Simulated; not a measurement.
Ti2AlN: geometry relaxation (part 2 of 2)

Ti2AlN (8 atoms in the cell); DFT PBE, scalar-relativistic, plane waves, PAW, no spin polarisation; cutoff 420 eV, 12×12×4 k-mesh, Gaussian smearing of 0.1 eV. The structure derives from a Materials Project entry. It belongs to a series of runs on one base structure; here: structure listed in a database for this formula (P6_3/mmc, No. 194).

```
basis re-selected at this cell: Δ(F+E_penalty+E_count) = -1.405e-3 eV, ΔP = +0.019 GPa vs the last step (what re-selecting the basis moved, of the pressure what is left beyond the Pulay correction that the steps carried, after the strain that the cell walked since its last selection, with what the two solves' SCF thresholds leave and, on support functions, any second-order correction that the steps lacked; it is no measure of the basis error at this ecutwfc). The dense FFT grid was sized anew with the basis: this SCF ran on 24×24×96 points, the steps before it on 20×20×96, so part of this shift can come from that change (see relax.cell in the input reference). This SCF's stress stands 1.51e-2 GPa from its target on what of the cell is left free (relax.cell.stress_tol is 5.00e-2 GPa) and its largest allowed force component is 8.55e-4 eV/Å (relax.f_tol is 1.00e-2 eV/Å): within both
SCF converged after 9 iterations
Free energy (F): -11851.083312 eV
Harris-Foulkes:  -11851.083312 eV  (|F-HF|=1.82e-12)
Internal energy: -11851.067485 eV  (E = F + TS)
E sigma→0 (E₀):  -11851.075398 eV
Entropy (-TS):   -0.015826 eV (-1.978 meV/atom)
Fermi energy:    12.695683 eV
--- Per-component energies (eV) ---
  E_band       = -604.011913
  E_kinetic    = 1403.996155
  E_local      = -5869.196754  (includes V_loc(G=0)·N_el)
  E_nonlocal   = 139.364716
  E_hartree    = 2577.237965
  E_xc         = -594.659531
  E_vxc        = -705.633022  (∫ρ·V_xc dr)
  E_paw        = -5378.527585  (= ΣΔE_a)
  E_vpaw       = -727.019564  (= ΣTr[D̂ρ^β])
  E_aug_tail   = 0.000628  (compensation charges beyond the density's cutoff)
  E_ewald      = -4129.283079
  E_smearing   = -0.015826  (= −TS)
  E_closure    = 0.000000  (closes the sum)
  Σ components = -11851.083312   (vs F -11851.083312, Δ=0.00e0)
--- Forces (eV/Å), atoms counted from 1 ---
  atom   1  Ti     0.00000000     0.00000000    -0.00085462
  atom   2  Ti    -0.00000000    -0.00000000    -0.00085462
  atom   3  Ti    -0.00000000    -0.00000000     0.00085462
  atom   4  Ti     0.00000000     0.00000000     0.00085462
  atom   5  Al     0.00000000     0.00000000     0.00000000
  atom   6  Al    -0.00000000    -0.00000000    -0.00000000
  atom   7  N      0.00000000     0.00000000     0.00000000
  atom   8  N     -0.00000000    -0.00000000     0.00000000
  max |Σ_I F_I| component: 9.95e-17 eV/Å
--- Stress (GPa, compression-positive) ---
        0.015056       0.000000      -0.000000
        0.000000       0.015056      -0.000000
       -0.000000      -0.000000       0.014805
  P = ⅓ Tr σ = 0.0150 GPa (0.150 kbar)
--- Band table (eV; the first three rows and the last of 57) ---
  k-point 0: bands = ["-44.3324", "-44.3323", "-44.2576", "-44.2575", "-20.8705", "-20.8677", "-20.4315", "-20.4284", "-20.3751", "-20.3751", "-20.3751", "-20.3751", "-20.3316", "-20.3316", "-20.3315", "-20.3315", "-3.1393", "-3.1289", "4.2049", "4.5584", "5.9571", "6.7437", "8.3370", "8.3370", "8.3385", "8.3385", "9.4732", "10.5891", "12.1627", "12.7030", "13.1179", "13.1179", "13.1348", "13.1348", "14.0957", "14.0957", "14.1399", "14.1399", "14.7387", "14.7387"]
  k-point 1: bands = ["-44.3324", "-44.3323", "-44.2575", "-44.2575", "-20.8701", "-20.8681", "-20.4310", "-20.4289", "-20.3751", "-20.3751", "-20.3751", "-20.3751", "-20.3316", "-20.3316", "-20.3315", "-20.3315", "-3.1378", "-3.1304", "4.2459", "4.4911", "6.0761", "6.6234", "8.3373", "8.3373", "8.3383", "8.3383", "9.6273", "10.3974", "12.2834", "12.6502", "13.1204", "13.1204", "13.1323", "13.1323", "14.1019", "14.1019", "14.1331", "14.1331", "14.7457", "14.7457"]
  k-point 2: bands = ["-44.3324", "-44.3324", "-44.2575", "-44.2575", "-20.8691", "-20.8691", "-20.4300", "-20.4300", "-20.3751", "-20.3751", "-20.3751", "-20.3751", "-20.3316", "-20.3316", "-20.3316", "-20.3316", "-3.1341", "-3.1341", "4.3563", "4.3563", "6.3486", "6.3486", "8.3377", "8.3377", "8.3377", "8.3377", "9.9969", "9.9969", "12.4965", "12.4965", "13.1263", "13.1263", "13.1263", "13.1263", "14.1172", "14.1172", "14.1172", "14.1172", "14.7619", "14.7619"]
  k-point 56: bands = ["-44.2236", "-44.2236", "-44.2236", "-44.2236", "-20.7854", "-20.7854", "-20.7290", "-20.7290", "-20.7287", "-20.7287", "-20.5984", "-20.5984", "-20.4624", "-20.4624", "-20.4615", "-20.4615", "-2.2935", "-2.2935", "6.9215", "6.9215", "6.9381", "6.9381", "7.9134", "7.9134", "10.1452", "10.1452", "10.5790", "10.5790", "11.0522", "11.0522", "11.5264", "11.5264", "12.4549", "12.4549", "13.7624", "13.7624", "14.6413", "14.6413", "14.6725", "14.6725"]
--- Relaxed structure (4 steps of the walk, 4 accepted, 1 SCFs on fresh bases) ---
  F+E_penalty+E_count = -11851.08331151 eV   max|allowed force component| = 8.546e-4 eV/Å   (the final SCF, on the basis selected at the relaxed cell)
  cell:  # Å, volume = 105.8996 Å³
    - [2.9934780570814503, 1.2985542589633867e-33, -8.115964118521167e-35]
    - [-1.4967390285407252, 2.59242804310382, -3.349123800158593e-36]
    - [-3.710537383339619e-34, -2.3190858645872617e-34, 13.64618797085173]
  atoms:
    - { symbol: Ti, position: [0.3333333333333333, 0.6666666666666666, 0.08516924826108409] }
    - { symbol: Ti, position: [0.6666666666666666, 0.3333333333333333, 0.585169248261084] }
    - { symbol: Ti, position: [0.6666666666666666, 0.3333333333333333, 0.9148307517389158] }
    - { symbol: Ti, position: [0.3333333333333333, 0.6666666666666666, 0.41483075173891587] }
    - { symbol: Al, position: [0.3333333333333333, 0.6666666666666666, 0.7499999999999999] }
    - { symbol: Al, position: [0.6666666666666666, 0.3333333333333333, 0.24999999999999997] }
    - { symbol: N, position: [-5.451826153438381e-35, 1.710174806552584e-34, 0.0] }
    - { symbol: N, position: [-4.863831938734761e-34, -3.264879176145843e-34, 0.49999999999999994] }
```

## Trajectory as extended XYZ (Å, eV, eV/Å), 5 frames, from step=1 to step=5
```
8
Lattice="2.9800 0.0000 0.0000 -1.4900 2.5808 0.0000 0.0000 0.0000 13.6244" Properties=species:S:1:pos:R:3:forces:R:3 step=1 energy=-11851.07552 pressure_GPa=1.42
Ti    0.0000    1.7205    1.1696    0.0000   0.0000  -0.1322
Ti    1.4900    0.8603    7.9818    0.0000   0.0000  -0.1322
Ti    1.4900    0.8603   12.4548    0.0000   0.0000   0.1322
Ti    0.0000    1.7205    5.6426    0.0000   0.0000   0.1322
Al    0.0000    1.7205   10.2183    0.0000   0.0000   0.0000
Al    1.4900    0.8603    3.4061    0.0000   0.0000   0.0000
N     0.0000    0.0000    0.0000    0.0000   0.0000   0.0000
N     0.0000    0.0000    6.8122    0.0000   0.0000   0.0000
8
Lattice="3.0020 0.0000 0.0000 -1.5010 2.5998 0.0000 0.0000 0.0000 13.6803" Properties=species:S:1:pos:R:3:forces:R:3 step=2 energy=-11851.07512 pressure_GPa=-0.90
Ti    0.0000    1.7332    1.1550    0.0000   0.0000   0.1588
Ti    1.5010    0.8666    7.9952    0.0000   0.0000   0.1588
Ti    1.5010    0.8666   12.5253    0.0000   0.0000  -0.1588
Ti    0.0000    1.7332    5.6851    0.0000   0.0000  -0.1588
Al    0.0000    1.7332   10.2602    0.0000   0.0000   0.0000
Al    1.5010    0.8666    3.4201    0.0000   0.0000   0.0000
N     0.0000    0.0000    0.0000    0.0000   0.0000   0.0000
N     0.0000    0.0000    6.8401    0.0000   0.0000   0.0000
8
Lattice="2.9934 0.0000 0.0000 -1.4967 2.5924 0.0000 0.0000 0.0000 13.6454" Properties=species:S:1:pos:R:3:forces:R:3 step=3 energy=-11851.08190 pressure_GPa=0.04
Ti    0.0000    1.7283    1.1616    0.0000   0.0000   0.0130
Ti    1.4967    0.8641    7.9843    0.0000   0.0000   0.0130
Ti    1.4967    0.8641   12.4838    0.0000   0.0000  -0.0130
Ti    0.0000    1.7283    5.6611    0.0000   0.0000  -0.0130
Al    0.0000    1.7283   10.2341    0.0000   0.0000   0.0000
Al    1.4967    0.8641    3.4114    0.0000   0.0000   0.0000
N     0.0000    0.0000    0.0000    0.0000   0.0000   0.0000
N     0.0000    0.0000    6.8227    0.0000   0.0000   0.0000
8
Lattice="2.9935 0.0000 0.0000 -1.4967 2.5924 0.0000 0.0000 0.0000 13.6462" Properties=species:S:1:pos:R:3:forces:R:3 step=4 energy=-11851.08191 pressure_GPa=-0.00
Ti    0.0000    1.7283    1.1622    0.0000   0.0000  -0.0008
Ti    1.4967    0.8641    7.9853    0.0000   0.0000  -0.0008
Ti    1.4967    0.8641   12.4840    0.0000   0.0000   0.0008
Ti    0.0000    1.7283    5.6609    0.0000   0.0000   0.0008
Al    0.0000    1.7283   10.2346    0.0000   0.0000   0.0000
Al    1.4967    0.8641    3.4115    0.0000   0.0000   0.0000
N     0.0000    0.0000    0.0000    0.0000   0.0000   0.0000
N     0.0000    0.0000    6.8231    0.0000   0.0000   0.0000
8
Lattice="2.9935 0.0000 0.0000 -1.4967 2.5924 0.0000 0.0000 0.0000 13.6462" Properties=species:S:1:pos:R:3:forces:R:3 step=5 energy=-11851.08331 pressure_GPa=0.01
Ti    0.0000    1.7283    1.1622    0.0000   0.0000  -0.0009
Ti    1.4967    0.8641    7.9853    0.0000   0.0000  -0.0009
Ti    1.4967    0.8641   12.4840    0.0000   0.0000   0.0009
Ti    0.0000    1.7283    5.6609    0.0000   0.0000   0.0009
Al    0.0000    1.7283   10.2346    0.0000   0.0000   0.0000
Al    1.4967    0.8641    3.4115    0.0000   0.0000   0.0000
N     0.0000    0.0000    0.0000    0.0000   0.0000   0.0000
N     0.0000    0.0000    6.8231    0.0000   0.0000   0.0000
```

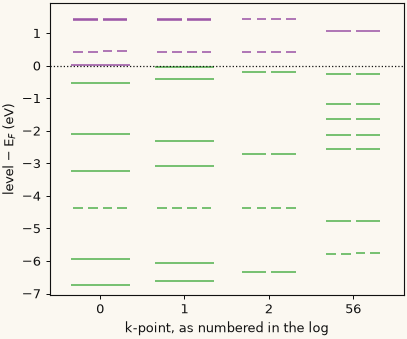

*Kohn–Sham levels near the Fermi level (dotted) at the few k-points that the log prints; levels within 0.02 eV of each other stand side by side.*

The system is metallic on the full mesh.

The run was set up as follows.

## The input
```yaml
crystal:
  lattice:
    - [2.9800311064, 0.0, 0.0]
    - [-1.4900155532, 2.5807826422, 0.0]
    - [0.0, 0.0, 13.62440329]
  atoms:
    - { symbol: Ti, position: [0.33333333, 0.66666667, 0.08584332] }
    - { symbol: Ti, position: [0.66666667, 0.33333333, 0.58584332] }
    - { symbol: Ti, position: [0.66666667, 0.33333333, 0.91415668] }
    - { symbol: Ti, position: [0.33333333, 0.66666667, 0.41415668] }
    - { symbol: Al, position: [0.33333333, 0.66666667, 0.75] }
    - { symbol: Al, position: [0.66666667, 0.33333333, 0.25] }
    - { symbol: "N", position: [0.0, 0.0, 0.0] }
    - { symbol: "N", position: [0.0, 0.0, 0.5] }
basis:
  ecutwfc: 420
kpoints:
  mp_grid: { grid: [12, 12, 4] }
hamiltonian:
  xc: pbe
scf:
  occupations: { method: gaussian, width: 0.1 }
output:
  forces: true
  stress: true
  eigenvalues: true
relax:
  adjacent_minimum: "off"
  f_tol: 0.01
  max_steps: 80
  cell: { stress_tol: 0.05 }
```

Command:
```bash
dft run input.yaml --threads 1 --pin off --max-ram 2560MiB --backend cpu --events-out ev --progress --plain --runs-dir out
```

## Key numbers

| quantity | value |
| --- | --- |
| outcome | converged |
| space group (tolerance 0.01 Å) | P6₃/mmc (194) |
| electrons treated | 64 |
| free energy | −11851.0833 eV |
| Fermi energy | 12.696 eV |
| gap on the k-point mesh | none (metallic) |
| pressure | 0.01 GPa |
| final volume | 105.90 Å³ |
| largest force (length of the vector) at the end | 0.001 eV/Å |
| final cell | a = 2.993 Å, b = 2.993 Å, c = 13.646 Å, α = 90.00°, β = 90.00°, γ = 120.00° |
| hardware | 1 thread of Intel Xeon @ 2.50GHz (Skylake/Cascade Lake), 12 GiB of memory available, shared host |
| wall time | 1.7 min |
| peak memory | 0.58 GiB |
